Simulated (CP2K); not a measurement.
**VSe$_{2}$: 6 runs along one coordinate**

System: VSe$_{2}$ (P-3m1, 3 atoms in the cell).
Method: Kohn-Sham DFT of a periodic cell, PBE, GTH-PBE with UZH-TZVP basis, spin-polarised (CP2K 2026.2).

The 6 runs differ only in the geometry, by an even scaling of the cell at fixed fractional positions. The structure derives from an entry of the Crystallography Open Database.

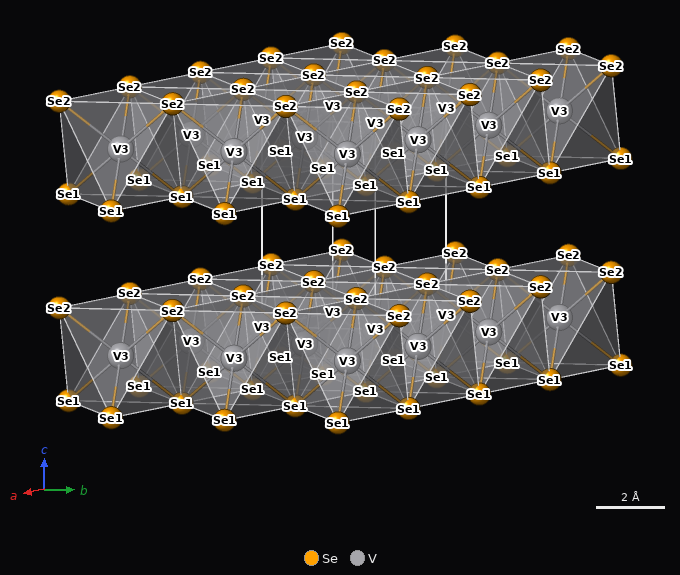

Figure 1. The structure of run 4 (polyhedral view of the cell of the calculation, repeated 3 × 2 × 1, seen at an oblique angle; polyhedra are completed across the faces of the cell; atoms are numbered from 1 in the order of the input).

## Input of run 4
```
&GLOBAL
  PROJECT vse2_eos
  RUN_TYPE ENERGY_FORCE
  PRINT_LEVEL LOW
&END GLOBAL
&FORCE_EVAL
  METHOD QS
  STRESS_TENSOR ANALYTICAL
  &DFT
    BASIS_SET_FILE_NAME BASIS_MOLOPT_UZH
    POTENTIAL_FILE_NAME POTENTIAL_UZH
    UKS T
    MULTIPLICITY 4
    WFN_RESTART_FILE_NAME previous-RESTART.kp
    &MGRID
      CUTOFF 450
      REL_CUTOFF 60
      NGRIDS 5
    &END MGRID
    &QS
      METHOD GPW
      EPS_DEFAULT 1.0E-10
    &END QS
    &KPOINTS
      SCHEME MONKHORST-PACK 9 9 5
      GAMMA_CENTERED T
      SYMMETRY T
      SYMMETRY_BACKEND SPGLIB
    &END KPOINTS
    &SCF
      SCF_GUESS RESTART
      EPS_SCF 1.0E-6
      MAX_SCF 150
      ADDED_MOS 15 18
      CHOLESKY OFF
      EPS_EIGVAL 1.0E-7
      &DIAGONALIZATION ON
        ALGORITHM STANDARD
      &END DIAGONALIZATION
      &MIXING ON
        METHOD BROYDEN_MIXING
        ALPHA 0.2
        BETA 1.5
        NBUFFER 10
      &END MIXING
      &SMEAR ON
        METHOD FERMI_DIRAC
        ELECTRONIC_TEMPERATURE 580.23
      &END SMEAR
    &END SCF
    &XC
      &XC_FUNCTIONAL PBE
      &END XC_FUNCTIONAL
    &END XC
    &PRINT
      &KPOINTS ON
      &END KPOINTS
      &MULLIKEN ON
      &END MULLIKEN
      &MO ON
        ENERGIES T
        OCCUPATION_NUMBERS T
        &EACH
          QS_SCF 0
        &END EACH
        ADD_LAST NUMERIC
      &END MO
    &END PRINT
  &END DFT
  &SUBSYS
    &CELL
      A 3.3772191906 0.0000000000 0.0000000000
      B -1.6886095953 2.9247576132 0.0000000000
      C 0.0000000000 0.0000000000 6.1746237004
      PERIODIC XYZ
    &END CELL
    &COORD
      SCALED
      Se  0.6666666667 0.3333333333 0.7500000000
      Se  0.3333333333 0.6666666667 0.2500000000
      V   0.0000000000 0.0000000000 0.0000000000
    &END COORD
    &KIND Se
      BASIS_SET TZVP-MOLOPT-PBE-GTH-q6
      POTENTIAL GTH-PBE-q6
    &END KIND
    &KIND V
      BASIS_SET TZVP-MOLOPT-PBE-GTH-q13
      POTENTIAL GTH-PBE-q13
      MAGNETIZATION 2.0
    &END KIND
    &PRINT
      &ATOMIC_COORDINATES ON
      &END ATOMIC_COORDINATES
      &CELL ON
      &END CELL
    &END PRINT
  &END SUBSYS
  &PRINT
    &FORCES ON
    &END FORCES
    &STRESS_TENSOR ON
    &END STRESS_TENSOR
  &END PRINT
&END FORCE_EVAL
```

Command:
```bash
OMP_NUM_THREADS=1 cp2k.psmp -i vse2_eos.inp -o vse2_eos.out
```

Lattice vectors (Å) and fractional positions of run 4:
```
   3.377219    0.000000    0.000000
  -1.688610    2.924758    0.000000
   0.000000    0.000000    6.174624
Se  0.666667  0.333333  0.750000
Se  0.333333  0.666667  0.250000
V   0.000000  0.000000  0.000000
```

Run 2 differs from it as follows:
```diff
-      A 3.3772191906 0.0000000000 0.0000000000
-      B -1.6886095953 2.9247576132 0.0000000000
-      C 0.0000000000 0.0000000000 6.1746237004
+      A 3.3096566038 0.0000000000 0.0000000000
+      B -1.6548283019 2.8662466967 0.0000000000
+      C 0.0000000000 0.0000000000 6.0510979456
```

## Results, with one run withheld

```tsv
run	volume per atom (Å³)	free energy per atom, from the lowest run given (meV)	pressure (GPa)
1	18.736	69.08	11.32
2	19.134	?	?
3	19.533	25.39	6.40
4	20.330	3.85	2.40
5	20.729	0.00	0.73
6	21.127	0.02	−0.69
```

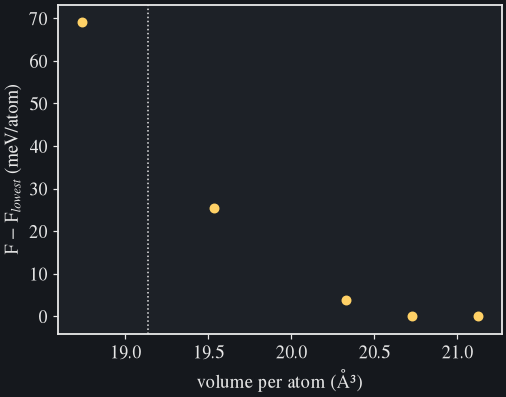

Figure 2. Free energy per atom of the runs given; the dotted line marks run 2.

Fit the runs given and predict run 2.

A cubic polynomial in V^(−2/3) (the Birch–Murnaghan form), fitted to the 5 runs given, misses them by at most 0.02 meV per atom. With x = V^(−2/3) − 0.13545 Å⁻², it reads F = 8.9741 + 5075.2 x + 6.912e+05 x² + 2.3255e+06 x³ (meV per atom). At run 2 it gives 44.16 meV per atom, and the run itself gives 44.17. The slope of the fit gives a pressure −dF/dV of 8.74 GPa there, and the run prints 8.74 GPa. The fit has its minimum at 20.921 Å³ per atom, where V d²F/dV² gives 78.5 GPa. Cell shape and fractional positions are held, so this is the stiffness under even scaling; the relaxed bulk modulus wasn't computed and can be far lower in a crystal of layers, chains or molecules like this one.

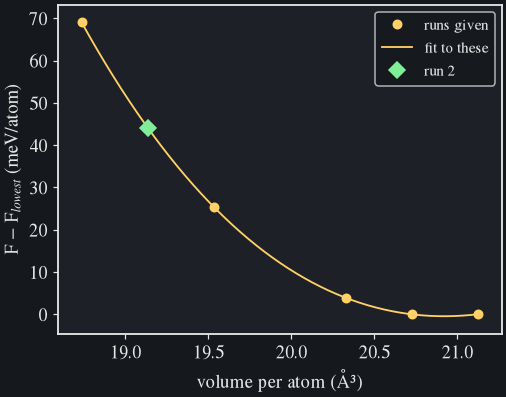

Figure 3. The fit and the withheld run.

## Some lines of the output (run 2)
```
[...]
 CELL_REF| Volume [angstrom^3]:                                        57.402484
                        Smear method:                                FERMI_DIRAC
  Step     Update method      Time    Convergence         Total energy    Change
  Fermi energy:                                                 0.27353764574405
  Total energy:                                               -90.23324010901368
  Total energy (extrapolated to T->0):                        -90.23306257636942
 MO| E(Fermi):            0.273538 a.u.          7.443338 eV
 MO| Band gap:            0.002855 a.u.          0.077675 eV
 MO| Band gap:            0.010006 a.u.          0.272289 eV
 MO| Band gap:            0.010547 a.u.          0.286989 eV
 MO| Band gap:            0.005861 a.u.          0.159487 eV
 MO| Band gap:            0.010572 a.u.          0.287668 eV
 MO| Band gap:            0.019054 a.u.          0.518486 eV
 MO| Band gap:            0.025124 a.u.          0.683664 eV
```

Run times: 6 timed runs behind this (PBE single point; inputs of 3 atoms) took 2.4 to 7.7 min of wall time each (median 3.9 min), on one thread of Arm Neoverse V1. The hosts were shared with other jobs, which can slow a run.
